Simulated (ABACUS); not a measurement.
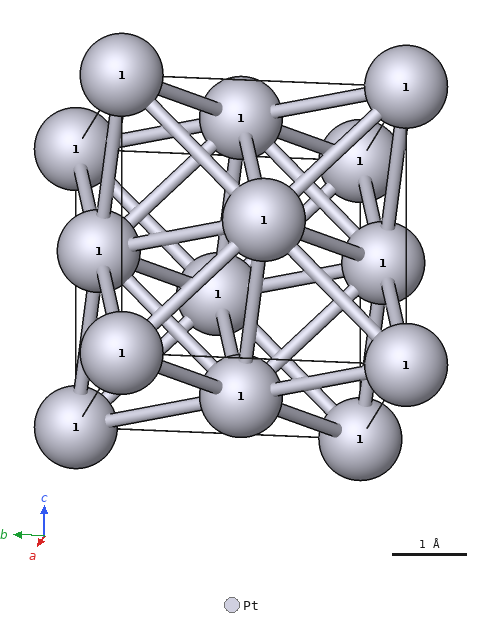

Figure 1. The structure (ball-and-stick view of the cell 4 times as large as that of the calculation, set on its symmetry axes, seen at an oblique angle; atoms are numbered from 1 in the order of the input).

**Electronic-structure run, with input and output: Pt**

Pt (Fm-3m, 1 atom in the cell), computed with Kohn-Sham DFT of a periodic cell, AM05, GBRV ultrasoft 1.5 PBEsol, no spin polarisation (ABACUS 3.10.1).

The structure derives from an entry of the Crystallography Open Database. It belongs to a series of runs on one base structure; here: bands on the converged density.

**The input**
```
INPUT_PARAMETERS
suffix              Pt
calculation         nscf
basis_type          pw
pseudo_dir          ./
symmetry            -1
dft_functional      GGA_X_AM05+GGA_C_AM05
ecutwfc             40.0
pseudo_rcut         10
nspin               1
nbands              18
ks_solver           dav
smearing_method     fd
smearing_sigma      0.00367493
scf_thr             1e-08
scf_nmax            100
mixing_type         broyden
mixing_beta         0.7
ecutrho             320.0
init_chg            file
pw_diag_thr         1e-07
out_band            1
kpar                4
```

**File STRU**
```
ATOMIC_SPECIES
Pt 195.0840 pt_pbesol_v1.4.uspp.F.UPF

LATTICE_CONSTANT
5.2404588053

LATTICE_VECTORS
0.0000000000 0.7071067812 0.7071067812
0.7071067812 0.0000000000 0.7071067812
0.7071067812 0.7071067812 0.0000000000

ATOMIC_POSITIONS
Cartesian

Pt
0.0
1
0.0000000000 0.0000000000 0.0000000000 1 1 1
```

**File KPT**
```
K_POINTS
12
Line
0.00000000 0.00000000 0.00000000 10 // G
0.50000000 0.00000000 0.50000000 10 // X
0.50000000 0.25000000 0.75000000 10 // W
0.37500000 0.37500000 0.75000000 10 // K
0.00000000 0.00000000 0.00000000 10 // G
0.50000000 0.50000000 0.50000000 10 // L
0.62500000 0.25000000 0.62500000 10 // U
0.50000000 0.25000000 0.75000000 10 // W
0.50000000 0.50000000 0.50000000 10 // L
0.37500000 0.37500000 0.75000000 1 // K
0.62500000 0.25000000 0.62500000 10 // U
0.50000000 0.00000000 0.50000000 1 // X
```

Hardware: 4 threads of Intel Xeon (Granite Rapids), 16 GiB of memory available, shared host.

Launched with:
```bash
OMP_NUM_THREADS=1 mpirun -np 4 abacus > log
```

**Log**
```
ABACUS v3.10.1

               Atomic-orbital Based Ab-initio Computation at UStc

 ------------------------------------------------------------------------------------

 READING GENERAL INFORMATION
                           global_out_dir = OUT.Pt/
                           global_in_card = INPUT
                               pseudo_dir = ./
                              orbital_dir =
                                    DSIZE = 4
                                    GSIZE = 1

 READING UNITCELL INFORMATION
                                    ntype = 1
                  lattice constant (Bohr) = 5.24046
              lattice constant (Angstrom) = 2.77313

 READING ATOM TYPE 1
                               atom label = Pt
                      L=0, number of zeta = 1
                      L=1, number of zeta = 1
                      L=2, number of zeta = 1
             number of atom for this type = 1

                        TOTAL ATOM NUMBER = 1
CARTESIAN COORDINATES ( UNIT =       5.240458805300 Bohr ).
    atom                   x                   y                   z     mag                  vx                  vy                  vz
tauc_Pt1            0.0000000000        0.0000000000        0.0000000000  0.0000        0.0000000000        0.0000000000        0.0000000000

                          Volume (Bohr^3) = 101.764
                             Volume (A^3) = 15.0798

 Lattice vectors: (Cartesian coordinate: in unit of a_0)
                   +0           +0.707107           +0.707107
            +0.707107                  +0           +0.707107
            +0.707107           +0.707107                  +0
 Reciprocal vectors: (Cartesian coordinate: in unit of 2 pi/a_0)
            -0.707107           +0.707107           +0.707107
            +0.707107           -0.707107           +0.707107
            +0.707107           +0.707107           -0.707107
 The esolver type has been set to : ksdft_pw

                PAO radial cut off (Bohr) = 10

 Read in pseudopotential file is pt_pbesol_v1.4.uspp.F.UPF
                     pseudopotential type = US
          exchange-correlation functional = PBEsol
                 nonlocal core correction = 1
                        valence electrons = 16
                                     lmax = 2
                           number of zeta = 4
                     number of projectors = 6
                           L of projector = 0
                           L of projector = 0
                           L of projector = 1
                           L of projector = 1
                           L of projector = 2
                           L of projector = 2
 XC functional updated to : GGA_X_AM05+GGA_C_AM05
          exchange-correlation functional = GGA_X_AM05+GGA_C_AM05
     initial pseudo atomic orbital number = 12

 SETUP THE ELECTRONS NUMBER
            electron number of element Pt = 16
      total electron number of element Pt = 16
            AUTOSET number of electrons:  = 16
                           occupied bands = 8
                                   NBANDS = 18
                                   NLOCAL = 9

%%%%%%%%%%%%%%%%%%%%%%%%%%%%%%%%%%%%%%%%%%%%%%%%%%%%%%%%%%%%%%%%%%%%%%%%%%%%%%%%%%%%%%%%%%%%%%%%%%%%%%%%%%
 Warning: the number of valence electrons in pseudopotential > 10 for Pt: [Xe] 4f14 5d9 6s1
 Pseudopotentials with additional electrons can yield (more) accurate outcomes, but may be less efficient.
 If you're confident that your chosen pseudopotential is appropriate, you can safely ignore this warning.
%%%%%%%%%%%%%%%%%%%%%%%%%%%%%%%%%%%%%%%%%%%%%%%%%%%%%%%%%%%%%%%%%%%%%%%%%%%%%%%%%%%%%%%%%%%%%%%%%%%%%%%%%%

 SETUP THE PLANE WAVE BASIS
 energy cutoff for charge/potential (unit:Ry) = 160
            fft grid for charge/potential = [ 24, 24, 24 ]
                        fft grid division = [ 1, 1, 1 ]
        big fft grid for charge/potential = [ 30, 30, 30 ]
                                     nbxx = 27000
                                     nrxx = 13824

 SETUP PLANE WAVES FOR CHARGE/POTENTIAL
                    number of plane waves = 3479
                         number of sticks = 301

 PARALLEL PW FOR CHARGE/POTENTIAL
     PROC   COLUMNS(POT)             PW
        1            301           3479
 --------------- sum -------------------
        1            301           3479
                            number of |g| = 76
                                  max |g| = 109.5
                                  min |g| = 0

 energy cutoff for dense charge/potential (unit:Ry) = 320
      fft grid for dense charge/potential = [ 30, 30, 30 ]
                                     nrxx = 27000

 SETUP PLANE WAVES FOR dense CHARGE/POTENTIAL
                    number of plane waves = 9841
                         number of sticks = 595

 PARALLEL PW FOR dense CHARGE/POTENTIAL
     PROC   COLUMNS(POT)             PW
        1            595           9841
 --------------- sum -------------------
        1            595           9841
                            number of |g| = 151
                                  max |g| = 221.5
                                  min |g| = 0

----------- Double Check Mixing Parameters Begin ------------
mixing_type: broyden
mixing_beta: 0.7
mixing_gg0: 1
mixing_gg0_min: 0.1
mixing_ndim: 8
----------- Double Check Mixing Parameters End ------------

 SETUP K-POINTS
                                    nspin = 1
                                   nkstot = 102
K-POINTS DIRECT COORDINATES
 KPOINTS    DIRECT_X    DIRECT_Y    DIRECT_Z  WEIGHT
       1  0.00000000  0.00000000  0.00000000  1.0000
       2  0.05000000  0.00000000  0.05000000  1.0000
       3  0.10000000  0.00000000  0.10000000  1.0000
       4  0.15000000  0.00000000  0.15000000  1.0000
       5  0.20000000  0.00000000  0.20000000  1.0000
       6  0.25000000  0.00000000  0.25000000  1.0000
       7  0.30000000  0.00000000  0.30000000  1.0000
       8  0.35000000  0.00000000  0.35000000  1.0000
       9  0.40000000  0.00000000  0.40000000  1.0000
      10  0.45000000  0.00000000  0.45000000  1.0000
      11  0.50000000  0.00000000  0.50000000  1.0000
      12  0.50000000  0.02500000  0.52500000  1.0000
      13  0.50000000  0.05000000  0.55000000  1.0000
      14  0.50000000  0.07500000  0.57500000  1.0000
      15  0.50000000  0.10000000  0.60000000  1.0000
      16  0.50000000  0.12500000  0.62500000  1.0000
      17  0.50000000  0.15000000  0.65000000  1.0000
      18  0.50000000  0.17500000  0.67500000  1.0000
      19  0.50000000  0.20000000  0.70000000  1.0000
      20  0.50000000  0.22500000  0.72500000  1.0000
      21  0.50000000  0.25000000  0.75000000  1.0000
      22  0.48750000  0.26250000  0.75000000  1.0000
      23  0.47500000  0.27500000  0.75000000  1.0000
      24  0.46250000  0.28750000  0.75000000  1.0000
      25  0.45000000  0.30000000  0.75000000  1.0000
      26  0.43750000  0.31250000  0.75000000  1.0000
      27  0.42500000  0.32500000  0.75000000  1.0000
      28  0.41250000  0.33750000  0.75000000  1.0000
      29  0.40000000  0.35000000  0.75000000  1.0000
      30  0.38750000  0.36250000  0.75000000  1.0000
[... 72 further k points ...]

           k-point number in this process = 26
       minimum distributed K point number = 25

[... K-POINTS CARTESIAN COORDINATES: 26 rows ...]

[... K-POINTS DIRECT COORDINATES: 26 rows ...]

 SETUP PLANE WAVES FOR WAVE FUNCTIONS
     energy cutoff for wavefunc (unit:Ry) = 40
              fft grid for wave functions = [ 24, 24, 24 ]
                    number of plane waves = 645
                         number of sticks = 97

 PARALLEL PW FOR WAVE FUNCTIONS
     PROC   COLUMNS(POT)             PW
        1             97            645
 --------------- sum -------------------
        1             97            645

 SETUP NONLOCAL PSEUDOPOTENTIALS IN PLANE WAVE BASIS
 Pt non-local projectors:
 projector 1 L=0
 projector 2 L=0
 projector 3 L=1
 projector 4 L=1
 projector 5 L=2
 projector 6 L=2
      TOTAL NUMBER OF NONLOCAL PROJECTORS = 18

 Init Non-Local PseudoPotential table :
 Init Non-Local-Pseudopotential done.

                                     npwx = 448

 Make real space PAO into reciprocal space.
       max mesh points in Pseudopotential = 821
     dq(describe PAO in reciprocal space) = 0.01
                                    max q = 763

 number of pseudo atomic orbitals for Pt is 4
WARNING: norm of atomic wavefunction # 3 of atomic type Pt is 0.999985, renormalized
WARNING: norm of atomic wavefunction # 4 of atomic type Pt is 0.99692, renormalized

 -------------------------------------------
 NONSELF-CONSISTENT
 -------------------------------------------
                                 init_chg = file
 try to read charge from file
 Read in the charge density: OUT.Pt//Pt-CHARGE-DENSITY.restart

 PW ALGORITHM --------------- ION=   1  ELEC=   1--------------------------------
 k(1/102) Iter steps (avg)=16 threshold=1e-07
 k(2/102) Iter steps (avg)=18 threshold=1e-07
 k(3/102) Iter steps (avg)=12 threshold=1e-07
 k(4/102) Iter steps (avg)=11 threshold=1e-07
 k(5/102) Iter steps (avg)=23 threshold=1e-07
 k(6/102) Iter steps (avg)=15 threshold=1e-07
 k(7/102) Iter steps (avg)=13 threshold=1e-07
 k(8/102) Iter steps (avg)=13 threshold=1e-07
 k(9/102) Iter steps (avg)=16 threshold=1e-07
 k(10/102) Iter steps (avg)=18 threshold=1e-07
 k(11/102) Iter steps (avg)=14 threshold=1e-07
 k(12/102) Iter steps (avg)=29 threshold=1e-07
 k(13/102) Iter steps (avg)=30 threshold=1e-07
 k(14/102) Iter steps (avg)=27 threshold=1e-07
 k(15/102) Iter steps (avg)=26 threshold=1e-07
 k(16/102) Iter steps (avg)=13 threshold=1e-07
 k(17/102) Iter steps (avg)=17 threshold=1e-07
 k(18/102) Iter steps (avg)=12 threshold=1e-07
 k(19/102) Iter steps (avg)=13 threshold=1e-07
 k(20/102) Iter steps (avg)=13 threshold=1e-07
 k(21/102) Iter steps (avg)=12 threshold=1e-07
 k(22/102) Iter steps (avg)=16 threshold=1e-07
 k(23/102) Iter steps (avg)=13 threshold=1e-07
 k(24/102) Iter steps (avg)=13 threshold=1e-07
 k(25/102) Iter steps (avg)=12 threshold=1e-07
 k(26/102) Iter steps (avg)=13 threshold=1e-07
[... levels at 26 k points of this process ...]

 Density error is 0.00000000000
                          Error Threshold = 1.00000000000e-07
----------------------------------------------------------
     Energy           Rydberg                 eV
----------------------------------------------------------
 E_KohnSham     -210.2521759539      -2860.6276098720
 E_KS(sigma->0) -210.2517080837      -2860.6212441716
 E_Harris       -210.2521759539      -2860.6276098720
 E_band         0.4844057202         6.5906779381
 E_one_elec     -19.8674785520       -270.3109132005
 E_Hartree      24.4625946578        332.8306752110
 E_xc           -56.4730689694       -768.3555215303
 E_Ewald        -158.3732873500      -2154.7791189513
 E_entropy(-TS) -0.0009357404        -0.0127314009
 E_descf        0.0000000000         0.0000000000
 E_exx          0.0000000000         0.0000000000
 E_Fermi        1.6715237307         22.7422470796
----------------------------------------------------------

 charge density convergence is achieved
 final etot is -2860.6276099 eV
 EFERMI = 22.742247080 eV

 STATE ENERGY(eV) AND OCCUPATIONS    NSPIN == 1
 1/26 kpoint (Cartesian) = 0.0000 0.0000 0.0000 (411 pws)
       1       -30.1647      0.0196078
       2       -30.1647      0.0196078
       3       -30.1647      0.0196078
       4        12.0942      0.0196078
       5        18.5944      0.0196078
       6        18.5944      0.0196078
       7        18.5944      0.0196078
       8        20.7729      0.0196078
       9        20.7729      0.0196078
      10        36.9376        0.00000
      11        41.9212        0.00000
      12        41.9212        0.00000
      13        41.9212        0.00000
      14        47.1520        0.00000
      15        51.1705        0.00000
      16        54.4475        0.00000
      17        54.4475        0.00000
      18        54.4475        0.00000

 2/26 kpoint (Cartesian) = 0.0000 0.070711 0.0000 (435 pws)
       1       -30.1765      0.0196078
       2       -30.1693      0.0196078
       3       -30.1693      0.0196078
       4        12.2301      0.0196078
       5        18.5032      0.0196078
       6        18.6635      0.0196078
       7        18.6635      0.0196078
       8        20.6721      0.0196078
       9        20.8083      0.0196078
      10        37.1509        0.00000
      11        41.5004        0.00000
      12        41.9533        0.00000
      13        41.9533        0.00000
      14        48.0174        0.00000
      15        51.1593        0.00000
      16        52.9730        0.00000
      17        52.9730        0.00000
      18        54.5085        0.00000

 3/26 kpoint (Cartesian) = 0.0000 0.14142 0.0000 (435 pws)
       1       -30.2099      0.0196078
       2       -30.1821      0.0196078
       3       -30.1821      0.0196078
       4        12.6292      0.0196078
       5        18.2491      0.0196078
       6        18.8711      0.0196078
       7        18.8711      0.0196078
       8        20.3906      0.0196078
       9        20.9132      0.0196078
      10        37.7672        0.00000
      11        40.7553        0.00000
      12        41.9754        0.00000
      13        41.9754        0.00000
      14        50.0499        0.00000
      15        50.9537        0.00000
      16        50.9537        0.00000
      17        51.0677        0.00000
      18        52.9653        0.00000

 4/26 kpoint (Cartesian) = 0.0000 0.21213 0.0000 (439 pws)
       1       -30.2614      0.0196078
       2       -30.2020      0.0196078
       3       -30.2020      0.0196078
       4        13.2616      0.0196078
       5        17.8763      0.0196078
       6        19.2120      0.0196078
       7        19.2120      0.0196078
       8        19.9899      0.0196078
       9        21.0799      0.0196078
      10        38.7221        0.00000
      11        40.1824        0.00000
      12        41.7380        0.00000
      13        41.7380        0.00000
      14        49.4115        0.00000
      15        49.4545        0.00000
      16        49.4545        0.00000
      17        51.3027        0.00000
      18        52.9034        0.00000

 5/26 kpoint (Cartesian) = 0.0000 0.28284 0.0000 (443 pws)
       1       -30.3254      0.0196078
       2       -30.2270      0.0196078
       3       -30.2270      0.0196078
       4        14.0589      0.0196078
       5        17.4403      0.0196078
       6        19.5855      0.0196078
       7        19.6771      0.0196078
       8        19.6771      0.0196078
       9        21.2959      0.0196078
      10        39.8963        0.00000
      11        39.9247        0.00000
      12        40.9129        0.00000
      13        40.9129        0.00000
      14        46.3161        0.00000
      15        48.9344        0.00000
      16        48.9344        0.00000
      17        51.2584        0.00000
      18        55.4892        0.00000

 6/26 kpoint (Cartesian) = 0.0000 0.35355 0.0000 (431 pws)
       1       -30.3950      0.0196078
       2       -30.2546      0.0196078
       3       -30.2546      0.0196078
       4        14.8694      0.0196078
       5        16.9937      0.0196078
       6        19.3767      0.0196078
       7        20.2512      0.0196078
       8        20.2512      0.0196078
       9        21.5441      0.0196078
      10        39.5162        0.00000
      11        39.5162        0.00000
      12        39.7918        0.00000
      13        41.2672        0.00000
      14        43.3295        0.00000
      15        49.4380        0.00000
      16        49.4380        0.00000
      17        51.2476        0.00000
      18        55.4252        0.00000

[... levels at 20 further k points ...]

 --------------------------------------------
 !FINAL_ETOT_IS -2860.627609872014 eV
 --------------------------------------------

 Output bands in file: OUT.Pt/BANDS_1.dat
```

**Standard output**
```
ABACUS
v3.10.1

               Atomic-orbital Based Ab-initio Computation at UStc

 dft_functional readin is: GGA_X_AM05+GGA_C_AM05
 dft_functional in pseudopot file is: PBEsol
 Please make sure this is what you need

%%%%%%%%%%%%%%%%%%%%%%%%%%%%%%%%%%%%%%%%%%%%%%%%%%%%%%%%%%%%%%%%%%%%%%%%%%%%%%%%%%%%%%%%%%%%%%%%%%%%%%%%%
 Warning: the number of valence electrons in pseudopotential > 10 for Pt: [Xe] 4f14 5d9 6s1
 Pseudopotentials with additional electrons can yield (more) accurate outcomes, but may be less efficient.
 If you're confident that your chosen pseudopotential is appropriate, you can safely ignore this warning.
%%%%%%%%%%%%%%%%%%%%%%%%%%%%%%%%%%%%%%%%%%%%%%%%%%%%%%%%%%%%%%%%%%%%%%%%%%%%%%%%%%%%%%%%%%%%%%%%%%%%%%%%%

 UNIFORM GRID DIM        : 24 * 24 * 24
 UNIFORM GRID DIM(BIG)   : 30 * 30 * 30
 UNIFORM GRID DIM(DENSE) : 30 * 30 * 30
func,idGGA_X_AM05 120
func,idGGA_C_AM05 135
 ---------------------------------------------------------
 ---------------------------------------------------------
 SPIN    KPOINTS         PROCESSORS  THREADS
 1       102             4           4
 ---------------------------------------------------------
 Use plane wave basis
 ---------------------------------------------------------
 ELEMENT NATOM       XC
 Pt      1
 ---------------------------------------------------------
 Initial plane wave basis and FFT box
 ---------------------------------------------------------
 -------------------------------------------
 NONSELF-CONSISTENT :
 -------------------------------------------
 START CHARGE      : file
 ITER       ETOT/eV          EDIFF/eV         DRHO     TIME/s
 DA1     -2.86062761e+03   0.00000000e+00   0.0000e+00   0.80
```

**Key numbers**

- outcome: converged
- space group (tolerance 0.01 Å): Fm-3m (225)
- electrons treated: 16
- Fermi energy of the self-consistent step: 22.415 eV
- wall time: 1.4 s (CPU time 5.3 s)
- peak memory: 0.36 GiB

**Notes**

Spin–orbit coupling is left out, which matters for Pt.
